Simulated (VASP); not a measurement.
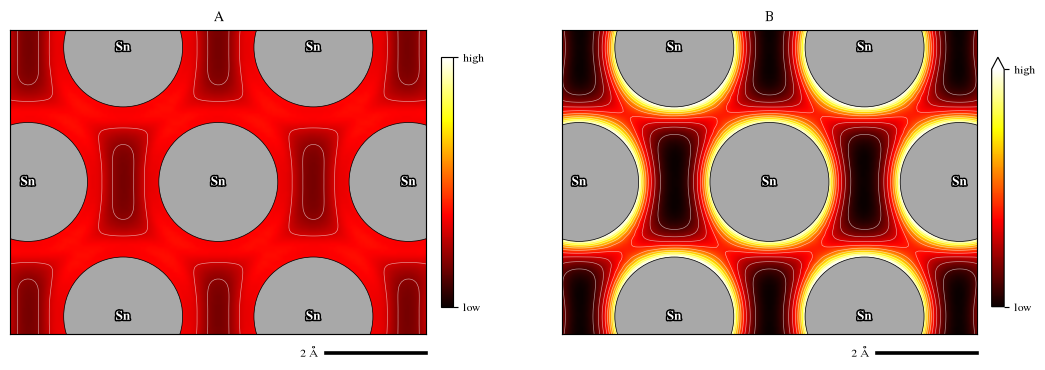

Sn: 2 fields on the (11̄0) plane of the conventional cell, with unlabelled colour scales. Grey discs cover the atomic cores.

Space group Im-3m; a cell that goes back to a database of computed crystals (as listed there, or changed since), not necessarily the ambient phase; computed pressure about −3 GPa in this cell.

The calculation used Kohn-Sham DFT of a periodic cell, PBEsol with rVV10, VASP PAW PBE potentials, recommended, release 54 (VASP).

```yaml
crystal:
  lattice:
    - [3.78930, 0.00000, 0.00000]
    - [0.00000, 3.78930, 0.00000]
    - [0.00000, 0.00000, 3.78930]
  atoms:
    - { symbol: Sn, position: [0.00000, 0.00000, 0.00000] }
    - { symbol: Sn, position: [0.50000, 0.50000, 0.50000] }
```

Match the panels to the quantities (electron localisation function and valence pseudo-density).

Panel A: electron localisation function. Panel B: valence pseudo-density. From the grid: Sn–Sn (3.28 Å): the density is about 0.16 e/Å³ at the midpoint; the ELF is about 0.35 at the midpoint.

Cost: the VASP run behind this took 24 s of wall time on one MPI rank of Intel Xeon Platinum 8559C (Emerald Rapids). Launch command: `mpirun -np 1 vasp_std > vasp.out`. The host was shared with other jobs, which can slow a run.
